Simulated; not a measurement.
# Geometry relaxation, with input and output: Nb$_{2}$O$_{5}$ (part 2 of 2)

The same run, continued: Nb$_{2}$O$_{5}$ (C2/m, 7 atoms in the cell); DFT r2SCAN, scalar-relativistic, plane waves, PAW, no spin polarisation; cutoff 500 eV, 6×6×6 k-mesh, Gaussian smearing of 0.02 eV. The structure derives from a Materials Project entry.

Geometry of the input (Å; fractional positions):
```
6.4489  -1.9129  0.0092
6.4489  1.9129  0.0092
-0.0527  0.0000  3.9781
Nb 0.8536  0.8536  0.9345
Nb 0.1464  0.1464  0.0655
O  0.8512  0.8512  0.4880
O  0.1488  0.1488  0.5120
O  0.0000  0.0000  0.0000
O  0.6848  0.6848  0.0041
O  0.3152  0.3152  0.9959
```

```
basis re-selected at this cell: Δ(F+E_penalty+E_count) = -1.451e-5 eV, ΔP = -0.000 GPa vs the last step (what re-selecting the basis moved, of the pressure what is left beyond the Pulay correction that the steps carried, after the strain that the cell walked since its last selection, with what the two solves' SCF thresholds leave and, on support functions, any second-order correction that the steps lacked; it is no measure of the basis error at this ecutwfc). This SCF's stress stands 6.61e-3 GPa from its target on what of the cell is left free (relax.cell.stress_tol is 5.00e-2 GPa) and its largest allowed force component is 7.49e-4 eV/Å (relax.f_tol is 5.00e-3 eV/Å): within both
SCF converged after 4 iterations
Free energy (F): -11977.337851 eV
Harris-Foulkes:  -11977.337851 eV  (|F-HF|=7.09e-11)
Internal energy: -11977.337851 eV  (E = F + TS)
E sigma→0 (E₀):  -11977.337851 eV
Fermi energy:    7.315792 eV
--- Per-component energies (eV) ---
  E_band       = -533.035903
  E_kinetic    = 1665.218590
  E_local      = -4725.129741  (includes V_loc(G=0)·N_el)
  E_nonlocal   = 464.792839
  E_hartree    = 1697.624871
  E_xc         = -705.717599
  E_vxc        = -1000.933400  (∫ρ·V_xc dr)
  E_paw        = -6976.743976  (= ΣΔE_a)
  E_vpaw       = -396.185640  (= ΣTr[D̂ρ^β])
  E_aug_tail   = 0.005277  (compensation charges beyond the density's cutoff)
  E_vtau       = 63.946103  (kinetic-family band-sum trace: ∫τ·v_τ [+ j·A + Jᵃ·Aᵃ] dr)
  E_ewald      = -3396.843547
  E_core_change = -0.544566  (= ΣΔE_core)
  E_smearing   = -0.000000  (= −TS)
  E_closure    = 0.000000  (closes the sum)
  Σ components = -11977.337851   (vs F -11977.337851, Δ=0.00e0)
--- Forces (eV/Å), atoms counted from 1 ---
  atom   1  Nb     0.00011125    -0.00000000    -0.00013406
  atom   2  Nb    -0.00011125     0.00000000     0.00013406
  atom   3  O      0.00051278     0.00000000     0.00074873
  atom   4  O     -0.00051278    -0.00000000    -0.00074873
  atom   5  O     -0.00000000     0.00000000    -0.00000000
  atom   6  O     -0.00056921     0.00000000     0.00055832
  atom   7  O      0.00056921    -0.00000000    -0.00055832
  max |Σ_I F_I| component: 1.08e-19 eV/Å
--- Stress (GPa, compression-positive) ---
       -0.003008       0.000000      -0.003545
        0.000000       0.001149       0.000000
       -0.003543       0.000000      -0.003129
  P = ⅓ Tr σ = -0.0017 GPa (-0.017 kbar)
--- Band table (eV; the first three rows and the last of 68) ---
  k-point 0: bands = ["-50.4764", "-50.4518", "-26.1338", "-25.9597", "-25.9476", "-25.8466", "-25.7739", "-25.7724", "-12.8370", "-12.2743", "-11.5358", "-11.4742", "-11.4347", "1.2971", "1.4161", "1.4771", "3.0823", "3.1157", "3.6186", "3.8648", "3.9759", "4.2310", "4.4759", "4.4770", "4.7354", "4.8632", "4.9963", "5.1897", "8.9228", "9.2694", "9.5562", "10.8135", "11.0513", "11.7273", "11.9181"]
  k-point 1: bands = ["-50.4757", "-50.4512", "-26.1323", "-25.9973", "-25.9834", "-25.8453", "-25.7727", "-25.7720", "-12.8122", "-12.2669", "-11.5029", "-11.2677", "-11.1754", "1.2731", "1.3988", "1.4284", "2.4537", "3.0094", "3.1076", "3.5740", "3.8045", "3.9550", "4.3024", "4.4850", "4.5908", "4.6697", "4.6826", "5.1264", "9.3130", "9.7549", "10.0408", "11.0405", "11.1829", "11.7442", "12.3247"]
  k-point 2: bands = ["-50.4745", "-50.4501", "-26.1298", "-26.0712", "-26.0536", "-25.8427", "-25.7707", "-25.7705", "-12.7753", "-12.2554", "-11.4938", "-10.7349", "-10.6071", "0.9752", "1.3250", "1.3601", "1.6375", "1.7986", "2.2576", "3.0245", "3.3920", "3.8224", "3.9362", "4.0984", "4.2447", "4.6593", "4.7892", "5.5643", "9.8747", "10.6668", "10.9534", "11.6027", "11.6727", "11.8289", "13.1341"]
  k-point 67: bands = ["-50.4714", "-50.4520", "-26.1145", "-26.1006", "-25.9802", "-25.9058", "-25.8460", "-25.7646", "-12.6174", "-12.2880", "-11.5848", "-10.4184", "-10.3053", "0.3824", "0.7523", "0.8925", "1.1906", "2.0216", "2.3503", "2.9324", "3.3974", "3.4908", "3.6093", "4.3485", "4.4479", "4.4488", "4.8937", "5.8185", "9.8192", "11.0856", "11.2433", "11.6634", "11.8009", "12.1957", "12.2447"]
--- Relaxed structure (5 steps of the walk, 5 accepted, 1 SCFs on fresh bases) ---
  F+E_penalty+E_count = -11977.33785148 eV   max|allowed force component| = 7.487e-4 eV/Å   (the final SCF, on the basis selected at the relaxed cell)
  cell:  # Å, volume = 98.1839 Å³
    - [6.447469823688836, -1.9119285142790852, 0.007690207064529802]
    - [6.447469823688836, 1.9119285142790852, 0.0076902070645298035]
    - [-0.053587467552117456, 1.4078907675068745e-18, 3.9823766037906148]
  atoms:
    - { symbol: Nb, position: [0.8536457124751949, 0.8536457124751949, 0.9334866508591496] }
    - { symbol: Nb, position: [0.14635428752480506, 0.14635428752480506, 0.06651334914085015] }
    - { symbol: O, position: [0.8512102736940572, 0.8512102736940572, 0.4879447918471641] }
    - { symbol: O, position: [0.14878972630594267, 0.14878972630594267, 0.5120552081528356] }
    - { symbol: O, position: [-1.1928899393081674e-21, -1.1928899393081655e-21, 1.9522088182314982e-21] }
    - { symbol: O, position: [0.6847908519796824, 0.6847908519796824, 0.003970832361773752] }
    - { symbol: O, position: [0.3152091480203172, 0.3152091480203172, 0.9960291676382261] }
```

### Trajectory as extended XYZ (Å, eV, eV/Å), 6 frames, from step=1 to step=6
```
7
Lattice="6.4489 -1.9129 0.0092 6.4489 1.9129 0.0092 -0.0527 0.0000 3.9781" Properties=species:S:1:pos:R:3:forces:R:3 step=1 energy=-11977.33772 pressure_GPa=-0.05
Nb   10.9610    0.0000    3.7332    0.0026   0.0000  -0.0331
Nb    1.8842    0.0000    0.2633   -0.0026   0.0000   0.0331
O    10.9532    0.0000    1.9569   -0.0008   0.0000   0.0270
O     1.8920    0.0000    2.0396    0.0008   0.0000  -0.0270
O     0.0000    0.0000    0.0000    0.0000   0.0000   0.0000
O     8.8326    0.0000    0.0287   -0.0077   0.0000  -0.0020
O     4.0126    0.0000    3.9678    0.0077   0.0000   0.0020
7
Lattice="6.4488 -1.9124 0.0084 6.4488 1.9124 0.0084 -0.0531 0.0000 3.9787" Properties=species:S:1:pos:R:3:forces:R:3 step=2 energy=-11977.33778 pressure_GPa=-0.01
Nb   10.9604    0.0000    3.7317    0.0039   0.0000  -0.0257
Nb    1.8841    0.0000    0.2639   -0.0039   0.0000   0.0257
O    10.9527    0.0000    1.9557   -0.0007   0.0000   0.0213
O     1.8918    0.0000    2.0398    0.0007   0.0000  -0.0213
O     0.0000    0.0000    0.0000    0.0000   0.0000   0.0000
O     8.8322    0.0000    0.0274   -0.0035   0.0000  -0.0016
O     4.0123    0.0000    3.9681    0.0035   0.0000   0.0016
7
Lattice="6.4496 -1.9117 0.0070 6.4496 1.9117 0.0070 -0.0540 0.0000 3.9821" Properties=species:S:1:pos:R:3:forces:R:3 step=3 energy=-11977.33782 pressure_GPa=-0.04
Nb   10.9615    0.0000    3.7301   -0.0098   0.0000  -0.0045
Nb    1.8837    0.0000    0.2661    0.0098   0.0000   0.0045
O    10.9536    0.0000    1.9555    0.0012   0.0000   0.0039
O     1.8915    0.0000    2.0407   -0.0012   0.0000  -0.0039
O     0.0000    0.0000    0.0000    0.0000   0.0000   0.0000
O     8.8328    0.0000    0.0249    0.0032   0.0000   0.0006
O     4.0124    0.0000    3.9713   -0.0032   0.0000  -0.0006
7
Lattice="6.4478 -1.9117 0.0076 6.4478 1.9117 0.0076 -0.0536 0.0000 3.9821" Properties=species:S:1:pos:R:3:forces:R:3 step=4 energy=-11977.33784 pressure_GPa=0.04
Nb   10.9582    0.0000    3.7305    0.0051   0.0000   0.0036
Nb    1.8838    0.0000    0.2668   -0.0051   0.0000  -0.0036
O    10.9506    0.0000    1.9563    0.0004   0.0000  -0.0056
O     1.8913    0.0000    2.0410   -0.0004   0.0000   0.0056
O     0.0000    0.0000    0.0000    0.0000   0.0000   0.0000
O     8.8306    0.0000    0.0260    0.0003   0.0000  -0.0001
O     4.0113    0.0000    3.9713   -0.0003   0.0000   0.0001
7
Lattice="6.4475 -1.9119 0.0077 6.4475 1.9119 0.0077 -0.0536 0.0000 3.9824" Properties=species:S:1:pos:R:3:forces:R:3 step=5 energy=-11977.33784 pressure_GPa=-0.00
Nb   10.9577    0.0000    3.7306    0.0001   0.0000  -0.0001
Nb    1.8837    0.0000    0.2671   -0.0001   0.0000   0.0001
O    10.9502    0.0000    1.9563    0.0005   0.0000   0.0007
O     1.8912    0.0000    2.0415   -0.0005   0.0000  -0.0007
O     0.0000    0.0000    0.0000    0.0000   0.0000   0.0000
O     8.8301    0.0000    0.0263   -0.0006   0.0000   0.0006
O     4.0112    0.0000    3.9714    0.0006   0.0000  -0.0006
7
Lattice="6.4475 -1.9119 0.0077 6.4475 1.9119 0.0077 -0.0536 0.0000 3.9824" Properties=species:S:1:pos:R:3:forces:R:3 step=6 energy=-11977.33785 pressure_GPa=-0.00
Nb   10.9577    0.0000    3.7306    0.0001   0.0000  -0.0001
Nb    1.8837    0.0000    0.2671   -0.0001   0.0000   0.0001
O    10.9502    0.0000    1.9563    0.0005   0.0000   0.0007
O     1.8912    0.0000    2.0415   -0.0005   0.0000  -0.0007
O     0.0000    0.0000    0.0000    0.0000   0.0000   0.0000
O     8.8301    0.0000    0.0263   -0.0006   0.0000   0.0006
O     4.0112    0.0000    3.9714    0.0006   0.0000  -0.0006
```

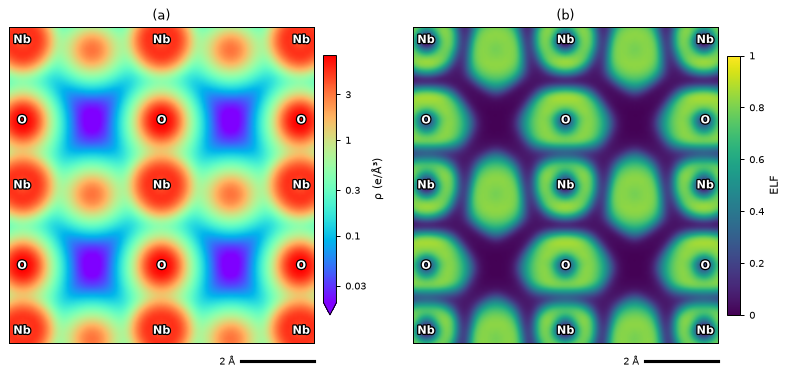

*(a) valence electron density; (b) electron localisation function on the (100) plane of the conventional cell.*

Atoms in the plane: Nb and O. Nb–O (1.77 Å): the density is about 1.5 e/Å³ at the midpoint; the ELF peaks at about 0.80 in the valence shell of O, 0.5 Å from its nucleus, and drops to about 0.30 between the two atoms. Away from the nuclei the density in this plane falls to 0.02 e/Å³ at its lowest. The strong features right at Nb lie inside the PAW spheres (semicore, d or f shells) and say nothing about bonding. In a PAW calculation such maps are meaningful between the atoms, not at the nuclei.

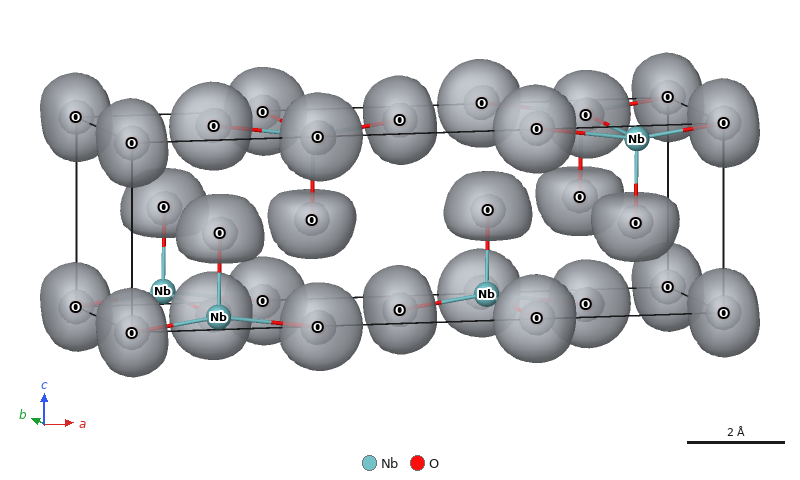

*Isosurface of the electron localisation function at 0.7 (grey), seen slightly off an axis. Core shells and regions of very low density are left out. Sticks mark near contacts. The outline is the cell set on symmetry axes.*

Profiles from the grid: Nb–O (1.77 Å): the ELF peaks at about 0.80 in the valence shell of O, 0.5 Å from its nucleus, and drops to about 0.30 between the two atoms. Nb–O (1.90 Å): the ELF peaks at about 0.80 in the valence shell of O, 0.5 Å from its nucleus, and drops to about 0.25 between the two atoms.

### Key numbers

```json
{"quantity": "outcome", "value": "converged"}
{"quantity": "space group (tolerance 0.01 Å)", "value": "C2/m (12)"}
{"quantity": "electrons treated", "value": "56"}
{"quantity": "free energy", "value": "−11977.3379 eV"}
{"quantity": "Fermi energy", "value": "7.316 eV"}
{"quantity": "gap on the k-point mesh", "value": "2.74 eV"}
{"quantity": "pressure", "value": "0.00 GPa"}
{"quantity": "final volume", "value": "98.18 Å³"}
{"quantity": "largest force (length of the vector) at the end", "value": "0.001 eV/Å"}
{"quantity": "final cell", "value": "a = 6.725 Å, b = 6.725 Å, c = 3.983 Å, α = 90.67°, β = 90.67°, γ = 33.03°"}
{"quantity": "wall time", "value": "37 s (CPU time 73 s)"}
{"quantity": "peak memory", "value": "0.9 GiB"}
```
